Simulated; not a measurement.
```
Ge
1.0
     3.99759    0.00000    0.00000
    -1.99879    3.46201    0.00000
     0.00000    0.00000    6.59938
Ge
4
Cartesian
  1.9988 1.1540 0.4151
  0.0000 2.3080 3.7148
  1.9988 1.1540 2.8846
  0.0000 2.3080 6.1843
```

Space group P6_3/mmc. This isn't the usual form at ambient conditions. The cell comes from a database of computed structures, not from a measurement.

Level of theory: DFT LDA, scalar-relativistic, plane waves, PAW.

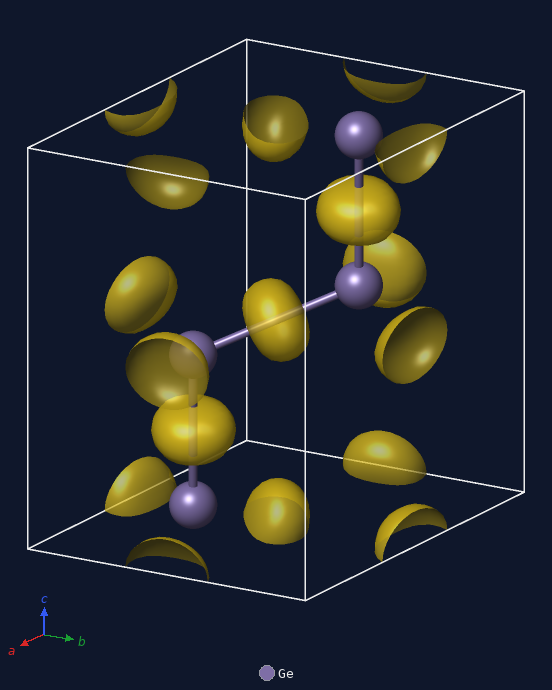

Ge. Bonding charge density, ρ(crystal) − Σ ρ(neutral atoms): yellow surfaces at +0.06, none at −0.06 e/Å³, in the conventional cell seen at an oblique angle (the regions close to the nuclei are left out). Cores are masked to 0.8 Å (Ge).

The plotted fields are those of the smooth pseudo-waves, so they aren't physical inside the PAW spheres.

Describe the bonding charge.

Ge–Ge (2.45 Å): Δρ is +0.14 e/Å³ at the midpoint, where it peaks: a build-up of bond charge.
- Over the whole cell, outside the masked cores, the largest gain, 0.14 e/Å³, lies 1.2 Å from a germanium nucleus, and the largest loss lies at the edge of the masked core of Ge.
- The rearranged charge, half the integral of |Δρ|, is about 0.24 e an atom.

Cost: the run behind this (4 atoms in its input) took 17 s (wall time) on 2 threads of AMD EPYC 9R45 (Zen 5), with a peak memory of 0.55 GiB. Command: `dft run input.yaml --threads 2 --pin off --max-ram 4096MiB --backend cpu --events-out ev --progress --plain --runs-dir out`. The host was shared, so the time is rough. The program was a development build.
